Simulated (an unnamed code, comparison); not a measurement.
System: LaNiC₂ (orthorhombic CeNiC2 type), space group Amm2 (No. 38).

Calculation (unnamed code): density functional and related methods for the ideal system with static nuclei, beside a published experiment.

measurement temperature 300 K; method PBEsol; wave cutoff 420 eV; k mesh 10x12x12.

The measurement: neutron powder diffraction, Rietveld; bulk crystal.

What does the calculation give for the comparison of calculated and measured values of the lattice constant? The cases: a; b; c.

The mean deviation, computed less measured, is −0.067 Å and the mean absolute deviation 0.067 Å; every computed value is too low. The largest miss is that of c: 6.045 computed against 6.199 Å measured. The values, computed (measured): a 3.950 (3.957); b 4.521 (4.561); c 6.045 (6.199).

```tsv
value	computed lattice constant (Å)	measured
a	3.950	3.957
b	4.521	4.561
c	6.045	6.199
```

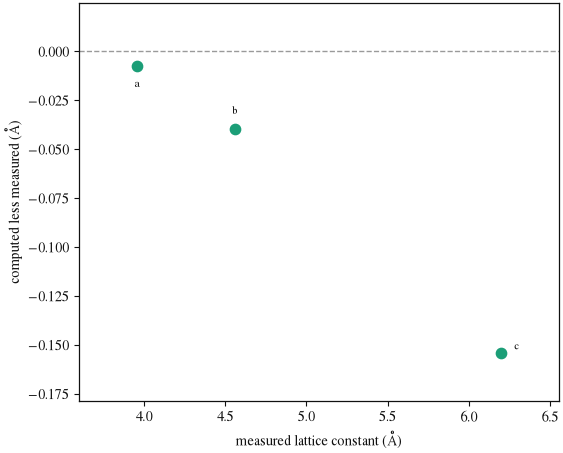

The deviations are plotted against the measured values.

Note: about the measurement of a: room-temperature value; same axis of the same Amm2 cell; measured at 300 K, computed with static nuclei; about the measurement of b: room-temperature value; same axis of the same Amm2 cell; measured at 300 K, computed with static nuclei; about the measurement of c: room-temperature value; same polar axis of the same Amm2 cell; measured at 300 K, computed with static nuclei.

Notes kept with the whole set of runs made for this paper; some concern runs or levels that aren't shown here:
- Cells, moduli and phonons were computed without spin-orbit coupling.
- The levels differ in their occupations: smearing of 0.1 eV for LDA; smearing of 0.15 eV for PBEsol.
- Plain PBE (with or without D3, U or spin-orbit coupling) is not among the levels shown.
- r2SCAN is not among the levels shown.

Wall times with 4 atoms in the input, where recorded: LDA single point, 1.6 s on 2 threads of Intel Xeon 6975P-C (Granite Rapids); LDA cell relaxation, 2 min on 2 threads of Intel Xeon 6975P-C (Granite Rapids); PBEsol cell relaxation, 4.2 min on 2 threads of Arm Neoverse V1. Launch command: `dft run input.yaml --threads 2 --pin off --max-ram 5120MiB --backend cpu --events-out ev --progress --plain --runs-dir out`. The times give a sense of scale, and aren't a controlled comparison. The hosts were shared, and the unnamed code was a development build.
